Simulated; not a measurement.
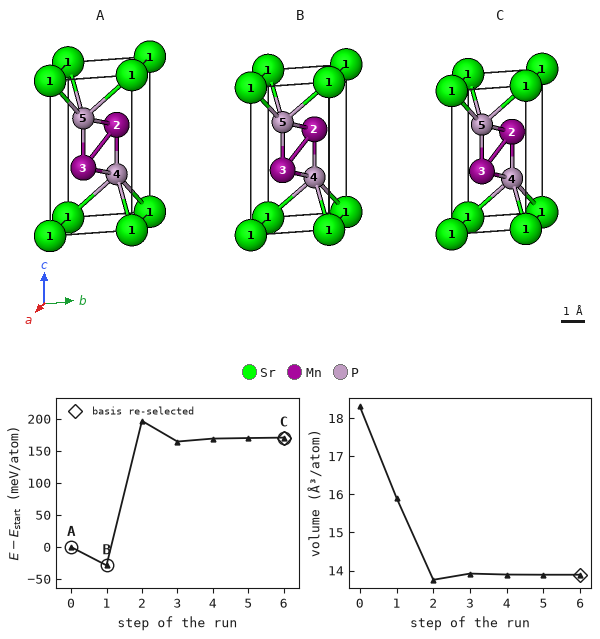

Frames of a relaxation of a crystal of SrMn$_{2}$P$_{2}$ (set up in P-3m1), marked on the history of the run. Style: ball-and-stick. Shown: the cell of the calculation, slightly off an axis.

The run lets cell and atoms move.

The calculation used an electronic-structure code, Kohn-Sham DFT of a periodic cell, LDA, built-in PAW.

Input file:
```yaml
crystal:
  lattice:
    - [3.8517263772, 0.0, 0.0]
    - [-1.9258631886, 3.3356928911, 0.0]
    - [0.0, 0.0, 7.125747]
  atoms:
    - { symbol: Sr, position: [0.0, 0.0, 0.0] }
    - { symbol: Mn, position: [0.3333333333, 0.6666666667, 0.612226], spin: 4.0 }
    - { symbol: Mn, position: [0.6666666667, 0.3333333333, 0.387774], spin: 4.0 }
    - { symbol: P, position: [0.3333333333, 0.6666666667, 0.294059] }
    - { symbol: P, position: [0.6666666667, 0.3333333333, 0.705941] }
hamiltonian:
  xc: lda
  pseudopotentials: { kind: paw }
magnetization:
  spin_polarized: true
kpoints:
  mp_grid: { grid: [6, 6, 3] }
scf:
  occupations: { method: fermi_dirac, width: 0.05 }
output:
  forces: true
  stress: true
  eigenvalues: true
relax:
  f_tol: 0.01
  max_steps: 40
  cell: { stress_tol: 0.05, p_target: 30.0 }
```

Launched with:
```bash
dft run input.yaml --threads 2 --pin off --max-ram 5632MiB --backend cpu --events-out ev --progress --plain --runs-dir out
```

Question: Describe the path.

Answer: After 5 accepted moves (6 points after the start) the energy has risen by 171 meV per atom. With the target pressure of 30 GPa, the enthalpy E + pV changes by −657 meV per atom. The largest force component goes from 0.64 to 0.00084 eV/Å. The pressure goes from −8.77 to 29.98 GPa. At 1 point the geometry stayed and the basis and grid were re-selected for the new cell (energy shift of 0.7 meV per atom at most each time). The largest moves relative to the cell, 0.051 Å, are those of P4 and P5. P5 goes along +c. Largest moves by element: P 0.051 Å, Mn 0.003 Å. Sr stays in place. The drawn cell changes as follows: a = b 3.852 → 3.490 Å (−9.4 %), c 7.126 → 6.585 Å (−7.6 %); the volume changes by −24.1 %. Some distances before and after: Sr1–Sr1 3.852 → 3.490 Å, Sr1–Mn2 3.547 → 3.250 Å, Sr1–P4 3.055 → 2.759 Å, Mn2–Mn3 2.739 → 2.503 Å. The space group stays P-3m1 (No. 164). From step 0 to 1: P atoms move most (0.05 Å), volume −13.1 %, energy −28.6 meV per atom. From step 1 to 6: volume −12.7 %, energy +199 meV per atom.

Limits of the set-up: only the magnetic order of this start and cell was tried (total moment 1.8 μB per cell).

The LDA cell relaxation behind this (5 atoms in its input) took 28 s (wall time) on 2 threads of Arm Neoverse V2, with a peak memory of 0.43 GiB. The host was shared with other jobs. The program was a development build.
